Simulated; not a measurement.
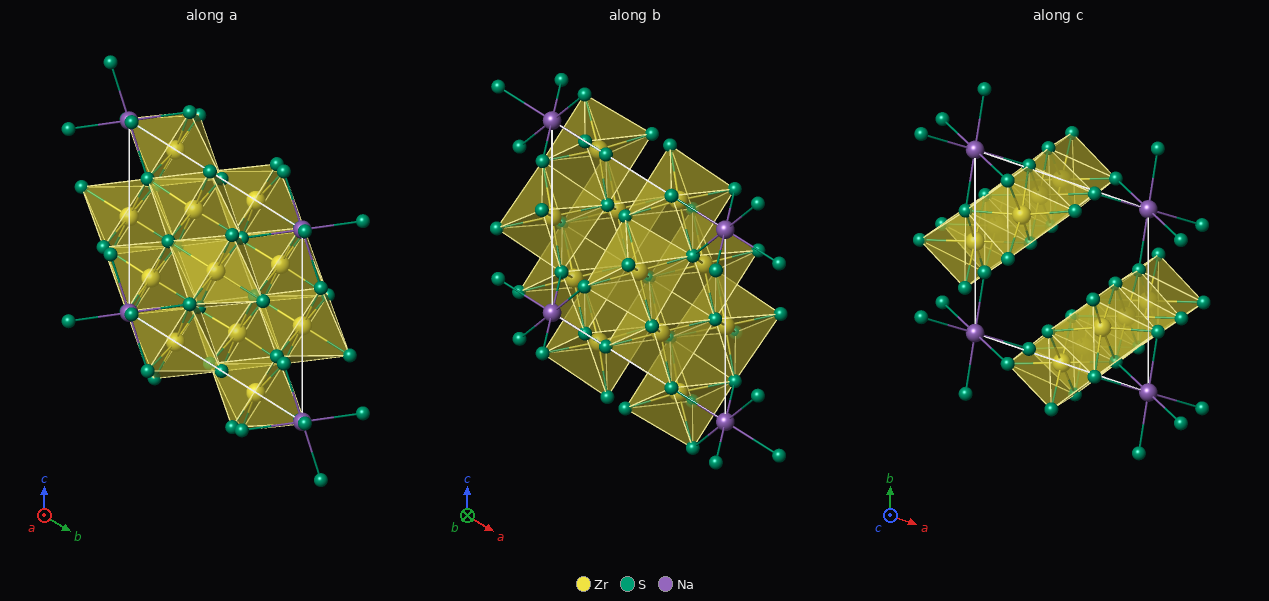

Polyhedral representation of a periodic structure, projected along the a axis, along the b axis and along the c axis. One simulation cell is framed, with atoms on its boundary repeated. Some neighbours outside the box are added.

Lattice: a = 9.296 Å, b = 9.296 Å, c = 9.750 Å, α = 116.71°, β = 116.71°, γ = 93.27°.

The composition is NaZr$_{8}$S$_{16}$.

### What is the coordination of Na?

Six S in a distorted octahedral arrangement at about 2.9 Å. Some metal-metal contacts may not be counted.

### What does the coordination shell of Zr look like?

Six S in a distorted octahedral arrangement at about 2.5 to 2.6 Å. Some metal-metal contacts may not be counted.

### In how many dimensions do the bonds extend?

With all bonds counted the structure is a three-dimensional framework. Leaving out the bonds to Na, what remains is ZrS2 layers parallel to (1-10).

### State the type of polyhedra and their mode of sharing.

The polyhedra are ZrS6 octahedra; they share edges.

Its origin is a structure listed in the Materials Project, repeated into a supercell with a point defect put in. Later steps of the study changed the cell or its atoms. It was run through an electronic-structure code as a DFT input.

A run of the PBE path search behind this (25 atoms in its input) took 20 min of wall time on 4 threads of Intel Xeon Platinum 8259CL (Skylake/Cascade Lake), with a peak memory of 2.6 GiB. The command was `dft run input.yaml --threads 4 --pin off --max-ram 8192MiB --backend cpu --events-out ev --progress --plain --runs-dir out`. The host was shared with other jobs. The program was a development build.
